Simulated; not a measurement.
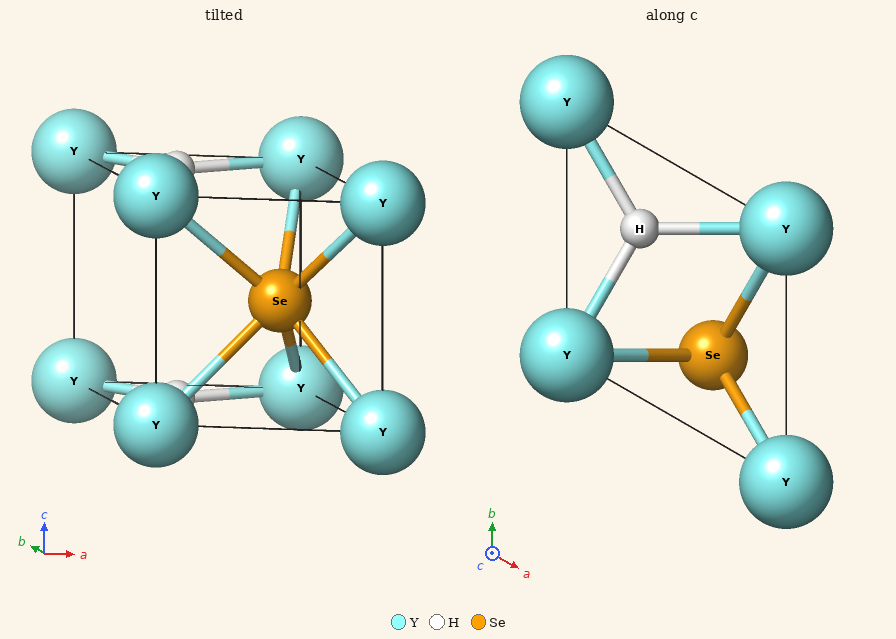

Shown here is a ball-and-stick view of the crystal, taken slightly off an axis and along the c axis. One conventional unit cell is framed, with atoms on its boundary repeated.

The box has a = 3.84 Å, b = 3.84 Å, c = 3.92 Å, α = 90.00°, β = 90.00°, γ = 120.00°.

The composition is YHSe.

Q: Which space group does it belong to?

A: P-6m2 (No. 187), with Y on 1a, H on 1c and Se on 1f.

Q: Describe the environment of the H atoms.

A: Each H has three Y in a trigonal planar arrangement at about 2.2 Å.

Q: Describe the bonded network.

A: The bonds build a three-dimensional framework.

Origin of the cell: a structure listed in the Materials Project. Earlier steps of the study may have refined or changed the cell and positions. It was set up as input for a calculation with the program.

The revPBE+D4 single point behind this (3 atoms in its input) lasted 0.47 s of wall time on one thread (processor not recorded). The program was a development build.
